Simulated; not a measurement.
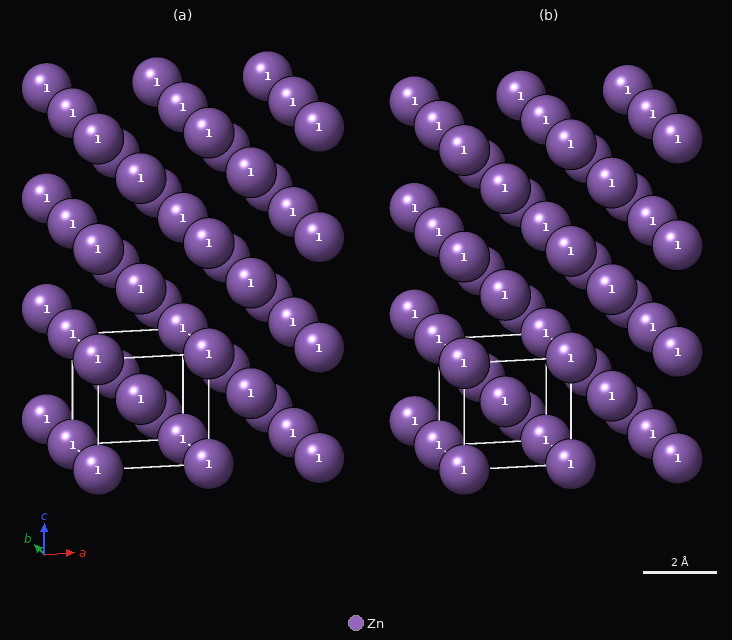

Left: a symmetric starting cell of Zn. Right: the same structure after one change, at the same scale. The picture is a spheres-only view of the conventional cell (2 times the calculation's cell), repeated 2 × 2 × 3 with one cell outlined, seen slightly off an axis. Lengths and directions refer to the drawn axes.

All numbers below come from DFT LDA, scalar-relativistic, plane waves, PAW. Settings: plane-wave cutoff 420 eV; k-point mesh 18 × 18 × 18; occupations gaussian; smearing width 0.1 eV; no spin polarisation.

Which change leads from the left to the right?

All lengths are scaled by −3.5 % (volume −10.0 %), the atoms keeping their fractional coordinates. No relaxation follows. The starting cell wasn't computed here and needn't be at equilibrium, so the pressure needn't be due to the change alone.

And its effect?

Among the bonded contacts that change: Zn–Zn 2.718 → 2.624 Å. The space group stays Im-3m (No. 229). The pressure is −1.3 GPa (not all of it need come from the change, since the unchanged cell can be under pressure at this level too). All forces vanish by symmetry.

Run time: the LDA single point behind this took 0.93 s of wall time on one thread of Intel Xeon 6975P-C (Granite Rapids), with a peak memory of 0.35 GiB. Launch command: `dft run input.yaml --threads 1 --pin off --max-ram 1331MiB --backend cpu --events-out ev --progress --plain --runs-dir out`. The host was shared with other jobs. The program was a development build.
